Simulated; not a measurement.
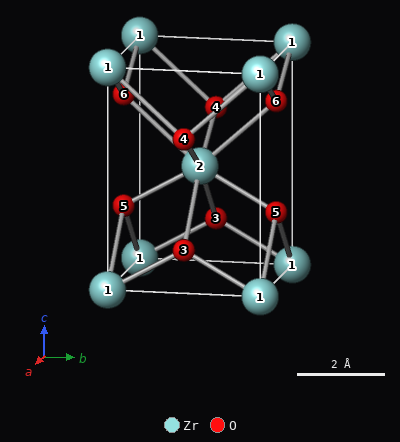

The structure as given in the input (ball-and-stick view of the cell of the calculation, seen slightly off an axis; atoms are numbered from 1 in the order of the input).

## Band-structure calculation of ZrO₂

System: ZrO₂ (6 atoms in the cell).
Method: DFT PBEsol, scalar-relativistic, plane waves, PAW, no spin polarisation.

The structure derives from an entry of the Crystallography Open Database. Figures and captions count atoms from 1; the log counts them from 0 in places.

Output:
```
scf.n_extra_bands = 15 over 24 filled bands (N_el = 48.0): the run solves 39 bands
Engine: dft, aarch64-unknown-linux-gnu
Pseudopotentials: kind: paw
Pseudopotential: Zr, paw, valence charge 12, recommended cutoff 420 eV (normal), Zr.paw
Pseudopotential: O, paw, valence charge 6, recommended cutoff 420 eV (normal), O.paw
Functional definition: PBEsol
  exchange = pbesol_x
  correlation = pbesol_c
Crystal: 6 atoms, lattice volume = 69.264 Å³
Basis set: ecut = 420 eV, 1345 PW (Γ), exchange–correlation on 50×50×72 points (8 copies of the dense FFT grid, shifted against one another)
Bands: 39, of which v1, the nominal top of the filled ones, is band 24 counted from 1 (23 counted from 0)
Symmetry: 16 space group operations
Space group: P42/nmc (ITA 137), of the structure as read, at distance tolerance 4.1e-5 Å
k-points: 40 of 216
Non-local potential: Zr, projectors of the file, l = 0: 3, l = 1: 2, l = 2: 2, l = 3: 2
Non-local potential: O, projectors of the file, l = 0: 2, l = 1: 2, l = 2: 1
PAW form: soft (Blöchl's): semilocal exchange-correlation on the pseudo side does not see the compensation charge
PAW frozen core: Zr, regenerated for the run's functional, and the local potential with it (the file was generated under x = pbe(κ = 0.804, μ = 0.2195149727645171), c = pbe(β = 0.06672455060314922))
PAW frozen core: O, regenerated for the run's functional, and the local potential with it (the file was generated under x = pbe(κ = 0.804, μ = 0.2195149727645171), c = pbe(β = 0.06672455060314922))
PAW one-centre angular grid: Zr, 590 points (default); XC on 64 Gauss nodes
PAW one-centre angular grid: O, 110 points (default); XC on 64 Gauss nodes
Initial density: superposition of atomic densities (neutral atoms: chi_scale 0, normalization atom), corrected by the library's trained network
Initial wavefunctions: pseudopotential atomic-orbital guess
Functional: x = pbesol(κ = 0.804, μ = 0.12345679012345678), c = pbesol(β = 0.046)
SCF iter   1: F=—  HF=-10511.368514 eV  |F-HF|=—  |Δ(HF+E_count)|=         —  Δρ=1.77e-2  dr2=1.78e-1  ethr=1.77e-3  ⟨swp⟩=6.0  Hψ=6567  notcnv=0  defer=49
preconditioner: auto → Resta (q_TF=auto, 2.567 Å⁻¹)  ε∞=3.3  [insulator: Δε(μ)=3.779 eV  Ē_g=19.725 eV  σ=0.020 eV  W_gap=1.00  n_scr=20 (ndim 8)  ℏωp=29.6 eV  f_vac=0.019  D(μ)=0.00/eV (n_scr^D=0)  ε∞_Penn≈3.3]
SCF iter   2: F=—  HF=-10511.329065 eV  |F-HF|=—  |Δ(HF+E_count)|=   3.94e-2  Δρ=5.56e-3  dr2=1.50e-2  ethr=3.71e-4  ⟨swp⟩=2.2  Hψ=2468  notcnv=0  defer=383
SCF iter   3: F=—  HF=-10511.325700 eV  |F-HF|=—  |Δ(HF+E_count)|=   3.37e-3  Δρ=1.76e-3  dr2=1.31e-3  ethr=3.13e-5  ⟨swp⟩=2.0  Hψ=1916  notcnv=0  defer=383
SCF iter   4: F=—  HF=-10511.325629 eV  |F-HF|=—  |Δ(HF+E_count)|=   7.05e-5  Δρ=2.49e-4  dr2=4.85e-5  ethr=2.73e-6  ⟨swp⟩=2.0  Hψ=2280  notcnv=0  defer=383
SCF iter   5: F=—  HF=-10511.325542 eV  |F-HF|=—  |Δ(HF+E_count)|=   8.70e-5  Δρ=6.10e-5  dr2=2.50e-6  ethr=1.01e-7  ⟨swp⟩=2.0  Hψ=1733  notcnv=0  defer=383
SCF iter   6: F=-10511.325543 eV  HF=-10511.325543 eV  |F-HF|=7.80e-8  |Δ(HF+E_count)|=   5.09e-7  Δρ=9.84e-6  dr2=6.81e-8  ethr=2.08e-10  ⟨swp⟩=11.9  Hψ=11000  notcnv=0
SCF 1 converged in 6 iterations: F = -10511.325543 eV  dr2 = 6.81e-8
  greatest PAW one-centre occupation: 0.996 electrons in one spin orbital (limit 2), on the Zr atom at site 1 (counted from 0), in its partial waves of l = 0
```

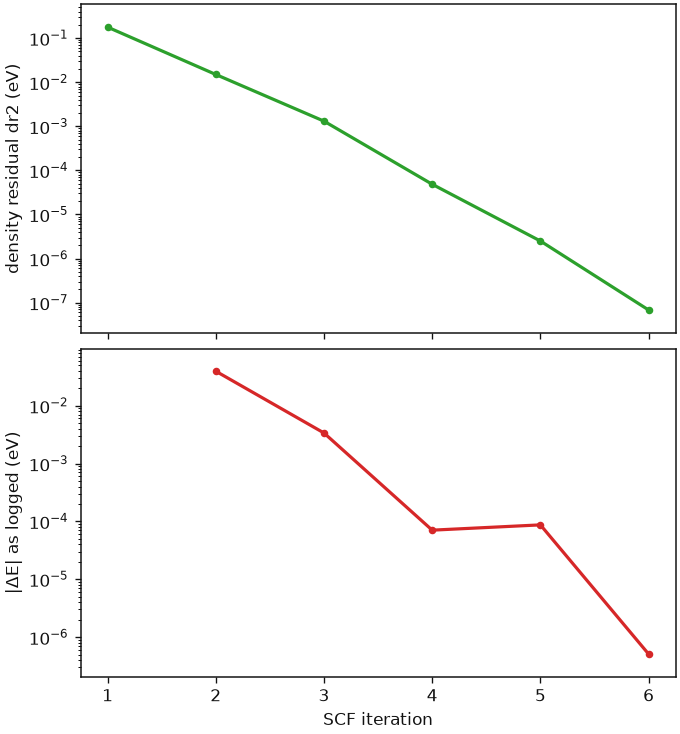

Convergence of the self-consistent field: density residual dr2 and size of the energy change against the SCF iteration. The residual falls at every step.

```
NSCF: frozen V_eff on 129 k-points
NSCF: frozen V_eff on 75 k-points
SCF converged after 6 iterations
Free energy (F): -10511.325543 eV
Harris-Foulkes:  -10511.325543 eV  (|F-HF|=7.80e-8)
Internal energy: -10511.325543 eV  (E = F + TS)
E sigma→0 (E₀):  -10511.325543 eV
Fermi energy:    12.566608 eV
--- Per-component energies (eV) ---
  E_band       = -167.871797
  E_kinetic    = 1367.942098
  E_local      = -2388.291382  (includes V_loc(G=0)·N_el)
  E_nonlocal   = 347.482387
  E_hartree    = 783.026680
  E_xc         = -615.699123
  E_vxc        = -759.063716  (∫ρ·V_xc dr)
  E_paw        = -6406.659065  (= ΣΔE_a)
  E_vpaw       = -302.005438  (= ΣTr[D̂ρ^β])
  E_aug_tail   = 0.009997  (compensation charges beyond the density's cutoff)
  E_ewald      = -3599.609728
  E_core_change = 0.472593  (= ΣΔE_core)
  E_smearing   = -0.000000  (= −TS)
  E_closure    = 0.000000  (closes the sum)
  Σ components = -10511.325543   (vs F -10511.325543, Δ=0.00e0)
--- Forces (eV/Å), atoms counted from 1 ---
  atom   1  Zr     0.00000000     0.00000000     0.00000000
  atom   2  Zr     0.00000000     0.00000000     0.00000000
  atom   3  O      0.00000000     0.00000000    -0.02164086
  atom   4  O      0.00000000     0.00000000    -0.02164086
  atom   5  O      0.00000000     0.00000000     0.02164086
  atom   6  O      0.00000000     0.00000000     0.02164086
  max |Σ_I F_I| component: 2.43e-17 eV/Å
--- Stress (GPa, compression-positive) ---
       -6.845542       0.000000       0.000000
        0.000000      -6.845542       0.000000
        0.000000       0.000000      -6.787701
  P = ⅓ Tr σ = -6.8263 GPa (-68.263 kbar)
--- Band table (eV; the first three rows and the last of 40) ---
  k-point 0: bands = ["-36.7507", "-36.7045", "-15.2910", "-14.8009", "-14.8009", "-14.7076", "-14.6674", "-14.6674", "-6.7628", "-5.5664", "-5.0233", "-4.7182", "5.8484", "6.0498", "6.2537", "6.2537", "8.2458", "8.2458", "9.2447", "9.2447", "9.7187", "10.4241", "10.4863", "10.4863", "14.5629", "15.0665", "15.7080", "15.9735", "17.0801", "17.1318", "18.4669", "18.4669", "19.9736", "19.9736", "20.4433", "23.7549", "23.8075", "24.9659", "25.8221"]
  k-point 1: bands = ["-36.7476", "-36.7076", "-15.2561", "-14.7921", "-14.7921", "-14.7517", "-14.6764", "-14.6764", "-6.6542", "-5.5141", "-5.1586", "-4.7742", "6.0449", "6.2998", "6.3283", "6.3283", "7.9365", "7.9365", "9.3550", "9.5035", "9.5035", "10.0177", "10.5051", "10.5051", "14.6284", "15.1782", "15.6170", "15.9445", "17.3233", "17.6137", "18.5046", "18.5046", "19.8139", "19.8139", "20.3033", "21.9226", "24.8523", "25.7223", "25.9797"]
  k-point 2: bands = ["-36.7392", "-36.7161", "-15.1583", "-14.8680", "-14.7680", "-14.7680", "-14.7009", "-14.7009", "-6.3554", "-5.5015", "-5.3673", "-4.9365", "6.5452", "6.5452", "6.6185", "6.9822", "7.4219", "7.4219", "8.4864", "9.0630", "9.8495", "9.8495", "10.5431", "10.5431", "14.8141", "15.3814", "15.4591", "15.9083", "18.0104", "18.5127", "18.6385", "18.6385", "19.4422", "19.4422", "19.8282", "20.4195", "24.8294", "25.8193", "26.3646"]
  k-point 39: bands = ["-36.6961", "-36.6961", "-15.1512", "-15.1512", "-15.1512", "-15.1512", "-14.8233", "-14.8233", "-5.0405", "-5.0405", "-5.0405", "-5.0405", "6.4018", "6.4018", "6.7951", "6.7951", "8.8239", "8.8239", "8.8239", "8.8239", "9.0665", "9.0665", "10.4645", "10.4645", "15.6387", "15.6387", "16.2473", "16.2473", "16.8265", "16.8265", "16.8265", "16.8265", "18.6882", "18.6882", "23.3695", "23.3695", "26.0174", "26.0174", "26.3758"]
--- Löwdin populations: 6 sites ---
  site symbol       q [e]
     0     Zr     10.5745
     1     Zr     10.5745
     2      O      6.6607
     3      O      6.6607
     4      O      6.6607
     5      O      6.6607
  spilling = 0.004339 (of n_electrons = 48.000000)
--- Bader charges: 6 sites ---
  site symbol  charge [e]  shift [e]
     0     Zr      2.5871     0.0003
     1     Zr      2.5871     0.0003
     2      O     -1.2935     0.0002
     3      O     -1.2935     0.0002
     4      O     -1.2935     0.0002
     5      O     -1.2935     0.0002
  estimated error of the sums over rays = 6.9e-4 e
```

File bader_charges.tsv:
```
# site	symbol	x_ang	y_ang	z_ang	partial_charge_e	electrons	volume_ang3	relative_density_drop	shared_charge_e	partial_wave_shift_e
# quadrature_error_electrons = 6.9e-4
0	Zr	0.0000	0.0000	0.0000	2.58706	37.41294	10.24	-	2.58706	0.00031
1	Zr	1.8105	1.8105	2.6412	2.58706	37.41294	10.24	-	2.58706	0.00031
2	O	0.0000	1.8105	1.0184	-1.29354	9.29354	12.20	-	-1.29354	0.00016
3	O	0.0000	1.8105	3.6596	-1.29351	9.29351	12.20	-	-1.29351	0.00016
4	O	1.8105	0.0000	1.6228	-1.29352	9.29352	12.20	-	-1.29352	0.00016
5	O	1.8105	0.0000	4.2641	-1.29353	9.29353	12.20	-	-1.29353	0.00016
```

File populations.tsv:
```
# site	symbol	l	j	q
# orbitals = lowdin
# n_electrons = 48.000000
# spilling = 0.004339
0	Zr	0_4S	-	1.955364
0	Zr	0_5S	-	0.422675
0	Zr	1_4P	-	5.978592
0	Zr	2_4D	-	2.217826
1	Zr	0_4S	-	1.955364
1	Zr	0_5S	-	0.422675
1	Zr	1_4P	-	5.978592
1	Zr	2_4D	-	2.217826
2	O	0_2S	-	1.721005
2	O	1_2P	-	4.939704
3	O	0_2S	-	1.721005
3	O	1_2P	-	4.939704
4	O	0_2S	-	1.721005
4	O	1_2P	-	4.939704
5	O	0_2S	-	1.721005
5	O	1_2P	-	4.939704
```

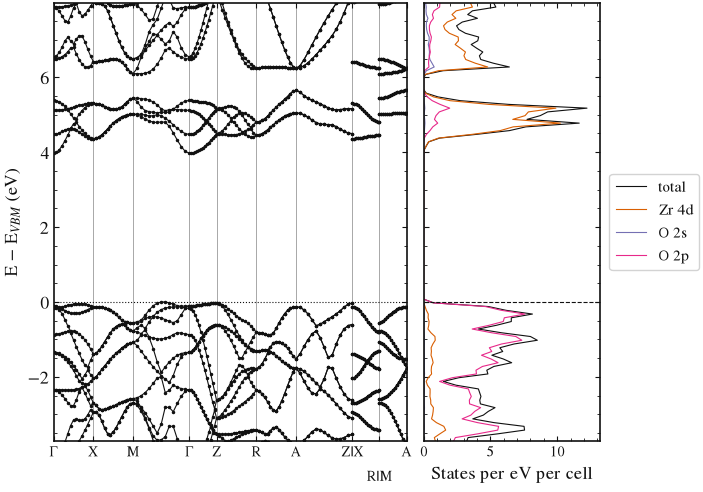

Band structure along Γ–X–M–Γ–Z–R–A–Z|X–R|M–A and density of states (projected on Löwdin-orthogonalised atomic shells), with energies from the valence-band top. There is a gap of 3.97 eV on this path, indirect, from between M and Γ to Γ.

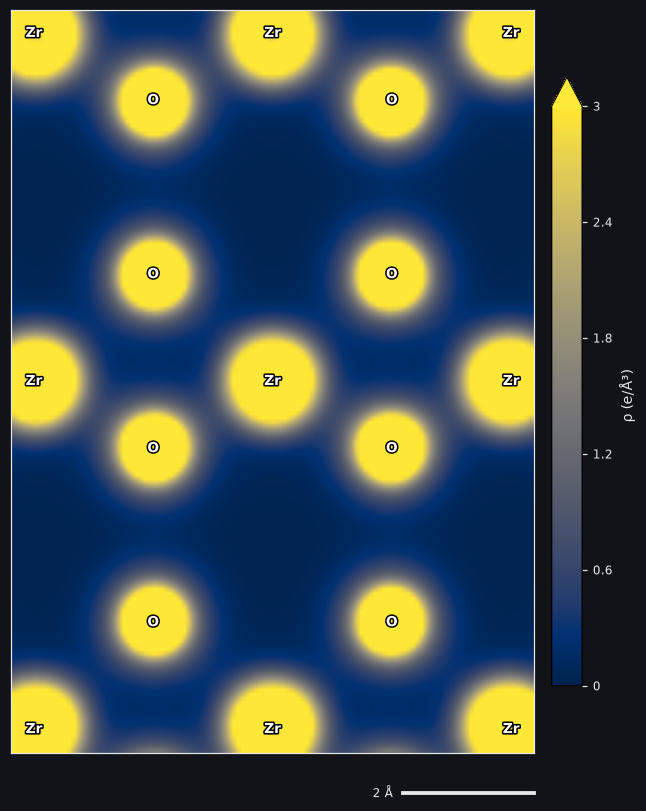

Valence electron density on the (100) plane of the conventional cell. Atoms in the plane: Zr and O. Zr–O (2.08 Å): ρ is about 0.72 e/Å³ halfway. Away from the nuclei the density in this plane falls to 0.02 e/Å³ at its lowest. In a PAW calculation such maps are meaningful between the atoms, not at the nuclei.

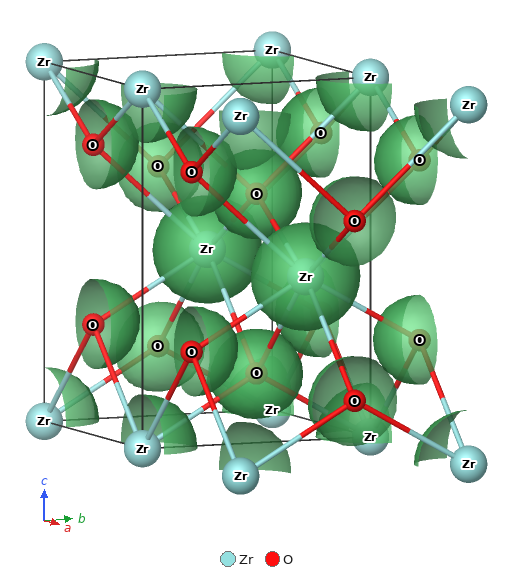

Isosurface of the valence pseudo-density at 1.5 e/Å³ (green), seen slightly off an axis. Sticks mark near contacts. The outline is the cell set on symmetry axes. At this value the density breaks into separate islands; it holds about 55 % of the electrons treated as valence (semicore included). It is pinched off along the Zr–O (2.08 Å) contacts. On the grid the lowest density along these lines, outside the cores, is 0.71 e/Å³ (Zr–O, 2.08 Å).

The run was set up as follows.

Input:
```yaml
crystal:
  lattice:
    - [3.6210708598, 0.0, 0.0]
    - [0.0, 3.6210708598, 0.0]
    - [0.0, 0.0, 5.2824584839]
  atoms:
    - { symbol: Zr, position: [0.0, 0.0, 0.0] }
    - { symbol: Zr, position: [0.5, 0.5, 0.5] }
    - { symbol: O, position: [0.0, 0.5, 0.1927881315] }
    - { symbol: O, position: [0.0, 0.5, 0.6927881315] }
    - { symbol: O, position: [0.5, 0.0, 0.3072118685] }
    - { symbol: O, position: [0.5, 0.0, 0.8072118685] }
basis:
  ecutwfc: 420
kpoints:
  mp_grid: { grid: [6, 6, 6] }
  band_path:
    path:
      - [[0.0, 0.0, 0.0], [0.0, 0.5, 0.0], [0.5, 0.5, 0.0], [0.0, 0.0, 0.0], [0.0, 0.0, 0.5], [0.0, 0.5, 0.5], [0.5, 0.5, 0.5], [0.0, 0.0, 0.5]]
      - [[0.0, 0.5, 0.0], [0.0, 0.5, 0.5]]
      - [[0.5, 0.5, 0.0], [0.5, 0.5, 0.5]]
    npoints: 14
hamiltonian:
  xc: pbesol
scf:
  occupations: { method: gaussian, width: 0.02 }
  n_extra_bands: 15
output:
  forces: true
  stress: true
  eigenvalues: true
  populations: true
  dos: { projected: true, de: 0.02, nscf_kmesh: { grid: [9, 9, 9] } }
  bader: true
  write_density: true
  write_potential: true
  elf: true
  volumetric_format: npy
```

Run as:
```bash
dft run input.yaml --threads 2 --pin off --max-ram 5120MiB --backend cpu --events-out ev --progress --plain --runs-dir out
```

Key numbers:

- outcome: converged
- space group (tolerance 0.01 Å): P4₂/nmc (137)
- electrons treated: 48
- free energy: −10511.3255 eV
- Fermi energy: 12.567 eV
- gap on the k-point mesh: 3.99 eV
- gap on the band path: 3.97 eV
- pressure: −6.83 GPa
- largest force (length of the vector): 0.022 eV/Å
- hardware: 2 threads of Arm Neoverse V2, 24 GiB of memory available, shared host
- wall time: 26 s (CPU time 51 s)
- peak memory: 0.45 GiB

Notes:

The cell is under a tension of 6.8 GPa at this level, so it is not at its volume of zero pressure.
